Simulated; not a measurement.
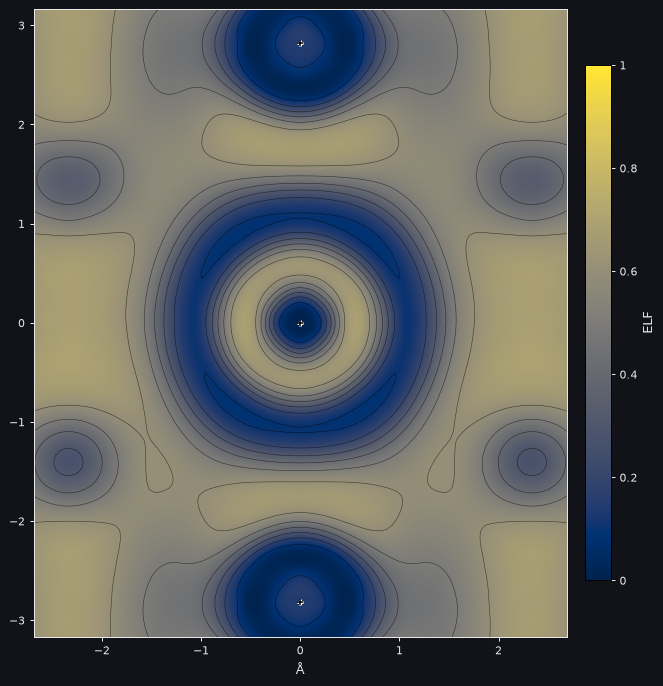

The ELF on a plane through atoms (crosses mark nuclei in the plane).

The calculation used an electronic-structure code, DFT r2SCAN, scalar-relativistic, plane waves, PAW.

Candidates:
A. Sc3Al, a = 4.43 Å, b = 4.43 Å, c = 4.29 Å, α = 90.00°, β = 90.00°, γ = 90.00°. Space group P4/mmm; a structure from a database of computed crystals, not necessarily the ambient phase; changed on purpose from its base cell (strain +0.000 along x and y, -0.030 along z, atoms carried along); computed pressure about 2 GPa in this cell.
B. TiAl3, a = 2.78 Å, b = 4.67 Å, c = 4.90 Å, α = 90.00°, β = 90.00°, γ = 90.00°. Space group Pmm2; a cell that goes back to a database of computed crystals (as listed there, or changed since), not necessarily the ambient phase; computed without spin polarisation.

Which candidate gave the map?

Answer. Candidate B: TiAl3 on the (101̄) plane of the conventional cell, which holds Ti and Al. Ti–Al (2.82 Å): the ELF is about 0.40 at the midpoint.

Timing: of two timed runs behind this (r2SCAN single point; inputs of 4 atoms), the shorter took 23 s of wall time and the longer 27 s, on 2 threads of Arm Neoverse V2. The hosts were shared, so the times are rough. The program was a development build.
